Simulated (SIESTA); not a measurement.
**Energy of InSe along an even scaling of the cell**

System: InSe (8 atoms in the cell).
Method: Kohn-Sham DFT of a periodic cell, LDA, PseudoDojo 0.4 standard, converted to PSML, no spin polarisation (SIESTA 5.4.2).

The 7 runs differ only in the geometry, by an even scaling of the cell at fixed fractional positions. The structure derives from a Materials Project entry.

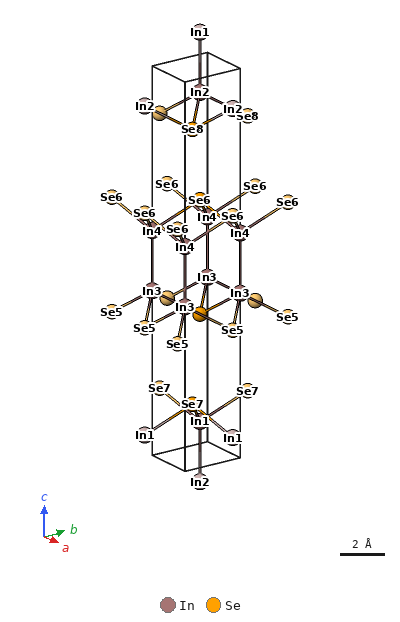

Figure 1. The structure of run 4 (ball-and-stick view of the cell of the calculation, seen slightly off an axis; neighbours outside the cell are drawn fainter; atoms are numbered from 1 in the order of the input). An atom can appear more than once, as a periodic image.

## Input of run 4
```
SystemName                      InSe
SystemLabel                     InSe
NumberOfSpecies                 2
NumberOfAtoms                   8
%block ChemicalSpeciesLabel
  1  49 In
  2  34 Se
%endblock ChemicalSpeciesLabel

LatticeConstant                 1.0 Ang
%block LatticeVectors
     4.0473293151     0.0000000000     0.0000000000
    -2.0236646576     3.5050900044     0.0000000000
     0.0000000000     0.0000000000    18.0520649100
%endblock LatticeVectors
AtomicCoordinatesFormat         Fractional
%block AtomicCoordinatesAndAtomicSpecies
     0.3333333333     0.6666666667     0.0773904900  1  In
     0.3333333333     0.6666666667     0.9226095100  1  In
     0.0000000000     0.0000000000     0.4226063200  1  In
     0.0000000000     0.0000000000     0.5773936800  1  In
     0.3333333333     0.6666666667     0.3529842800  2  Se
     0.3333333333     0.6666666667     0.6470157200  2  Se
     0.6666666667     0.3333333333     0.1469999300  2  Se
     0.6666666667     0.3333333333     0.8530000700  2  Se
%endblock AtomicCoordinatesAndAtomicSpecies

%block kgrid.MonkhorstPack
    6   0   0  0.0
    0   6   0  0.0
    0   0   2  0.0
%endblock kgrid.MonkhorstPack
XC.Functional                   LDA
XC.Authors                      PW92
PAO.BasisSize                   DZP
PAO.EnergyShift                 0.003 Ry
Mesh.Cutoff                     500 Ry
OccupationFunction              FD
ElectronicTemperature           0.05 eV
MaxSCFIterations                120
SCF.MustConverge                false
SCF.Mixer.Method                Pulay
SCF.Mixer.Weight                0.25
SCF.Mixer.History               8
SCF.DM.Tolerance                5.0e-05
SCF.H.Tolerance                 1.0e-03 eV
WriteForces                     true
Charge.Mulliken                 end
%block PAO.Basis
  In 4
  n=5 0 2
    6.941 0.000
  n=5 1 2
    9.500 0.000
  n=4 2 2
    4.114 0.000
  n=5 2 1
    9.500
  Se 4
  n=4 0 2
    5.129 0.000
  n=4 1 2
    6.695 0.000
  n=3 2 2
    2.657 0.000
  n=4 2 1
    6.695
%endblock PAO.Basis
```

Command:
```bash
siesta InSe.fdf > InSe.out 2>&1
```

Run 3 differs from it as follows:
```diff
-     4.0473293151     0.0000000000     0.0000000000
-    -2.0236646576     3.5050900044     0.0000000000
-     0.0000000000     0.0000000000    18.0520649100
+     4.0201652126     0.0000000000     0.0000000000
+    -2.0100826064     3.4815652016     0.0000000000
+     0.0000000000     0.0000000000    17.9309064614
```

## Results, with one run withheld

```tsv
run	volume per atom (Å³)	free energy per atom, from the lowest run given (meV)	pressure (GPa)	gap on the mesh (eV)
1	30.091	3.57	1.47	0.69
2	30.731	0.00	0.34	0.63
3	31.371	?	?	?
4	32.011	5.26	−1.58	0.52
5	32.652	13.21	−2.37	0.47
6	33.292	24.17	−3.09	0.43
7	33.932	37.75	−3.71	0.39
```

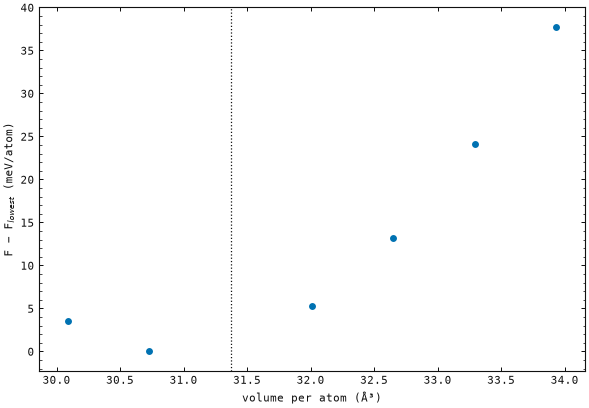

Figure 2. Free energy per atom of the runs given; the dotted line marks run 3.

Estimate the energy of run 3 from the others.

A cubic polynomial in V^(−2/3) (the Birch–Murnaghan form), fitted to the 6 runs given, misses them by at most 0.01 meV per atom. With x = V^(−2/3) − 0.09907 Å⁻², it reads F = 5.8536 − 5017.7 x + 1.0262e+06 x² + 4.2765e+06 x³ (meV per atom). At run 3 it gives 0.72 meV per atom, and the run itself gives 0.74. The slope of the fit gives a pressure −dF/dV of −0.68 GPa there, and the run prints −0.67 GPa. The fit has its minimum at 30.934 Å³ per atom, where V d²F/dV² gives 50.1 GPa. Cell shape and fractional positions are held, so this is the stiffness under even scaling; the relaxed bulk modulus wasn't computed and can be far lower in a crystal of layers, chains or molecules like this one. The gap on the mesh goes, without turning, from 0.69 eV in run 1 to 0.39 eV in run 7; run 3 has 0.57 eV. These are gaps of this functional on this mesh, which can miss the band edges; they aren't the measured gap.

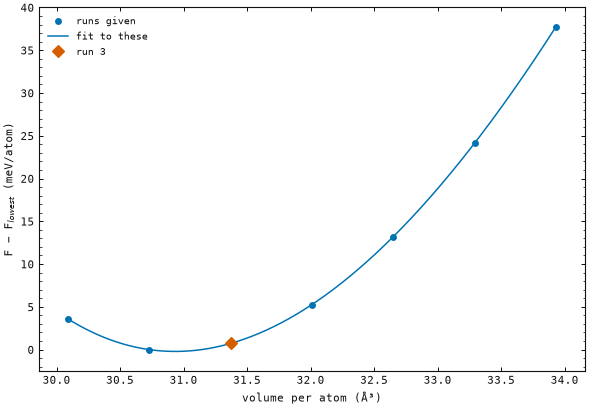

Figure 3. The fit and the withheld run.

## Some lines of the output (run 3)
```
[...]
outcell: Cell volume (Ang**3)        :    250.9693
stepf: Fermi-Dirac step function
siesta: Etot    =    -20398.928965
siesta: FreeEng =    -20398.928968
        iscf     Eharris(eV)        E_KS(eV)     FreeEng(eV)     dDmax    Ef(eV) dHmax(eV)
siesta: E_KS(eV) =           -20401.1515
siesta: E_KS - E_eggbox =    -20401.1515
siesta: Etot    =    -20401.151490
siesta: FreeEng =    -20401.151568
siesta:         Fermi =      -4.834042
siesta: Cell volume =        250.969346 Ang**3
    Orbital volume contribution        =          10.601907 eV
```

Notes: Points of doubt noted for this run: mulliken charges of long orbitals. With a small basis of atomic orbitals these values can differ much from converged plane-wave results.

Cost: 7 timed runs behind this (LDA single point; inputs of 8 atoms) took 94 s to 1.9 min of wall time each (median 1.7 min), on one thread of Arm Neoverse V2. Launch command of the longest: `siesta < InSe.fdf > InSe.out 2>&1`. The hosts were shared with other jobs, which can slow a run.
